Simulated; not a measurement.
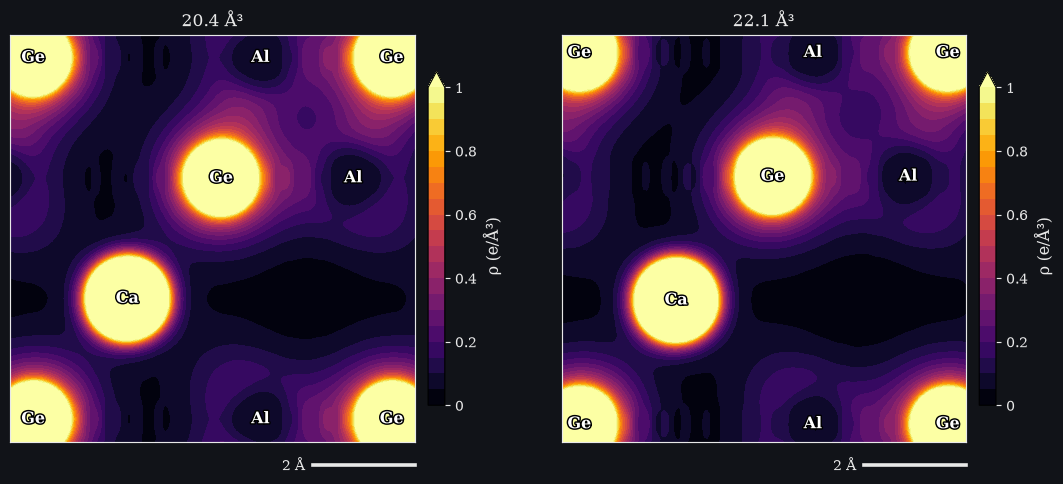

CaAl2Ge2. The valence pseudo-density of cells scaled evenly to different volumes (given per atom above each panel), on the (110) plane of each (indices in the axes of the cell below), at one length scale and on one colour scale.

Theory: Kohn-Sham DFT of a periodic cell, PBE, built-in PAW.

The largest cell:

```
CELL_PARAMETERS angstrom
4.20356 0.00000 0.00000
-2.10178 3.64039 0.00000
0.00000 0.00000 7.22423
ATOMIC_POSITIONS crystal
Ge 0.66667 0.33333 0.73783
Ge 0.33333 0.66667 0.26217
Ca 0.00000 0.00000 0.00000
Al 0.66667 0.33333 0.37070
Al 0.33333 0.66667 0.62930
```

| volume (Å³/atom) | Al–Ge contact in the plane (Å) | ρ at its midpoint (e/Å³) | pressure (GPa) | 
| --- | --- | --- | --- |
| 20.38 | 2.482 | 0.404 | 5.6 | 
| 21.24 | 2.517 | ? | ? | 
| 22.11 | 2.550 | 0.368 | −0.3 | 

### Estimate the missing row, and compare with the calculation.

Over the known rows ln ρ falls by 1.37 per Å of Al–Ge distance (the line through the two), which gives 0.385 e/Å³ at 2.517 Å; the calculation gives 0.386 e/Å³. For the pressure, a straight line in volume between the neighbouring rows gives 2.7 GPa; the calculation gives 2.4.

Timing: 3 timed runs behind this (PBE single point; inputs of 5 atoms) took 3.1 to 3.6 s of wall time each, on 2 threads of Arm Neoverse V1. Launch command: `dft run input.yaml --threads 2 --pin off --max-ram 5120MiB --backend cpu --events-out ev --progress --plain --runs-dir out`. The hosts were shared, so the times are rough. The program was a development build.
